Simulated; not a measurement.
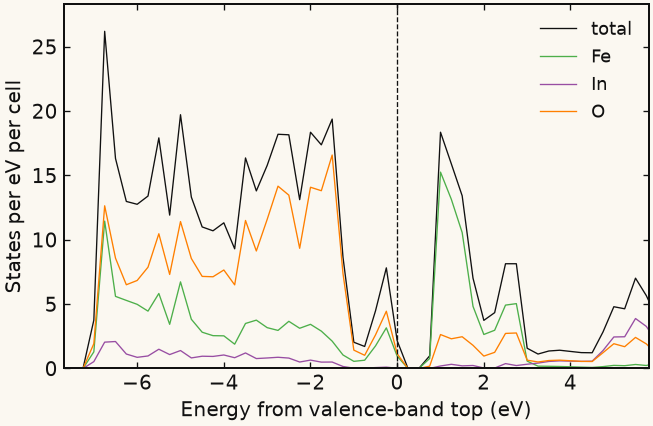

Density of states. Energies are counted from the top of the valence band. The partial curves are projected on Löwdin-orthogonalised atomic shells.

Structure: InFeO3, space group P6_3/mmc, 20 atoms in the cell, a database entry, rescaled.

Computed with an electronic-structure code: DFT with PBE, PAW plane waves, Ueff = 1.42 eV on Fe d, spin-polarised, 6×3×2 k mesh, Methfessel-Paxton smearing of 0.012 eV.

**Is there a gap at the Fermi level, and how wide?**

There is a gap; over the k points computed it is 0.81 eV.

**How wide is the upper valence band?**

The upper group of valence states starts about 7.0 eV under the valence-band top, with a gap beneath it; it holds about 92 electrons a cell.

**Which states form the band edges?**

By projected weight, the top eV of the valence band is O (60 %) and Fe (40 %); the bottom eV of the conduction band is Fe (80 %) and O (15 %).

Gaps of Fe, Co and Ni magnets come out somewhat low on these PAW datasets. The run kept no symmetry, so the electronic state (orbital or magnetic order) can be less symmetric than the lattice. The atoms aren't at rest in this cell (largest force 0.6 eV/Å), so the relaxed material can differ. Some starting moments didn't survive the run. The cell is at 12 GPa in this functional.

Timing: the run behind this (20 atoms in its input) took 56 s of wall time on 4 threads (processor not recorded). The program was a development build.
